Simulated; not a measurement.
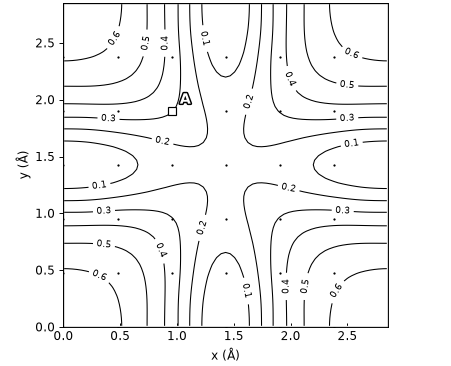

H on a W(100) slab cut from the Fm-3m phase, its upper half relaxed before the scan (12 atoms of substrate and one adsorbate in a 2 × 2 cell). H is moved over the surface cell; relaxed at each place: the height of the adsorbate's atoms; substrate rigid; the origin of the map has the adsorbate above W9. Places are given modulo a cell vector. The map is drawn in real space over the plane of the surface. The scan uses a 6 × 6 grid; 10 points were computed and 26 follow by symmetry. Places are given in fractions of the 1 × 1 surface cell. Energies are in eV, from the lowest grid point. Theory: DFT PBE, scalar-relativistic, plane waves, PAW. Settings: cutoff 420 eV, k-mesh 5×5×1, gaussian smearing 0.1 eV, no spin polarisation.

The picture shows contour lines labelled in eV, dots at the grid points, the outline of one cell of the plane, the point A. Between grid points the surface is interpolated.

Question: Is A at rest? If not, where is it pushed?

Answer: A, at (2/6, 4/6) of the cell vectors, is not a stationary point. The computed force is 0.39 eV/Å in the plane, pointing down and right in the picture (components 0.28 and −0.28 eV/Å).

PAW datasets: the set soft_1.

Run time: the run behind this (13 atoms in its input) took 14 min on 4 threads of Arm Neoverse N1. Launch command: `dft run input.yaml --threads 4 --pin off --max-ram 12288MiB --backend cpu --events-out ev --progress --plain --runs-dir out`. The host was shared with other jobs. The program was a development build.
